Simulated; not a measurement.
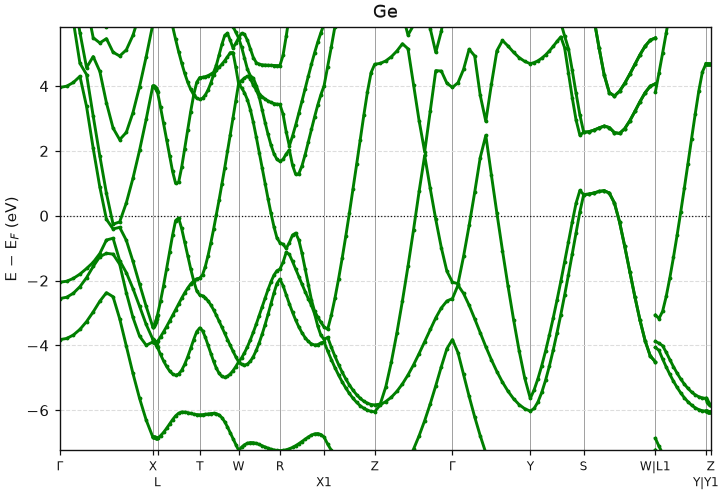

Band structure. Energies are counted from the Fermi level.

This input was run:

```yaml
crystal:
  lattice:
    - [-2.495898, 2.650863, 1.436947]
    - [2.495898, -2.650863, 1.436947]
    - [2.495898, 2.650863, -1.436947]
  atoms:
    - { symbol: Ge, position: [0.314057, 0.064057, 0.25] }
    - { symbol: Ge, position: [0.685943, 0.935943, 0.75] }
hamiltonian:
  xc: r2scan
  pseudopotentials: { kind: paw }
kpoints:
  mp_grid: { grid: [8, 8, 8] }
  band_path:
    path:
      - [[0.0, 0.0, 0.0], [0.3234593264, 0.3234593264, -0.3234593264], [0.2950845098, 0.3518341431, -0.2950845098], [0.0, 0.5, 0.0], [0.25, 0.25, 0.25], [0.5, 0.0, 0.0], [0.6765406736, -0.3234593264, 0.3234593264], [0.5, -0.5, 0.5], [0.0, 0.0, 0.0], [-0.4716251834, 0.4716251834, 0.4716251834], [0.0, 0.0, 0.5], [0.25, 0.25, 0.25]]
      - [[-0.2950845098, 0.6481658569, 0.2950845098], [-0.4716251834, 0.4716251834, 0.4716251834]]
      - [[0.4716251834, -0.4716251834, 0.5283748166], [0.5, -0.5, 0.5]]
    npoints: 14
scf:
  occupations: { method: fermi_dirac, width: 0.05 }
  n_extra_bands: 6
output:
  forces: true
  stress: true
  eigenvalues: true
  fatbands: true
```

System: Ge, space group Imma (No. 74), 2 atoms in the primitive cell.

Computed with an electronic-structure code: r2SCAN, built-in PAW, no spin polarisation, no spin-orbit coupling, 8×8×8 k mesh, 500 eV cutoff, Fermi-Dirac smearing of 0.05 eV.

Is there a gap at the Fermi level?

A metal: bands cross the Fermi level along this path.

Which levels at X lie nearest to the Fermi level?

At X the nearest levels lie 3.43 eV below and 4.01 eV above the Fermi level.

The PAW data sets were made with another functional. The k mesh is thin for a metal, so its Fermi level is uncertain by some hundredths of an eV. This isn't the form of Ge at room conditions, which is diamond. Bands are joined in order of energy, so crossings between the computed points show as kinks or gaps. In reduced coordinates of the cell that was run, X is (0.323, 0.323, −0.323), L is (0.295, 0.352, −0.295), T is (0, 0.5, 0), W is (0.25, 0.25, 0.25), R is (0.5, 0, 0), X1 is (0.677, −0.323, 0.323), Z is (0.5, −0.5, 0.5), Y is (−0.472, 0.472, 0.472), S is (0, 0, 0.5), L1 is (−0.295, 0.648, 0.295) and Y1 is (0.472, −0.472, 0.528).

The r2SCAN band structure behind this (2 atoms in its input) needed 12 s of wall time on 2 threads of Intel Xeon at 2.7 GHz, with a peak memory of 0.5 GiB. The command was `dft run input.yaml --threads 2 --pin off --max-ram 5632MiB --backend cpu --events-out ev --progress --plain --runs-dir out`. The host was shared, so the time is rough. The program was a development build.
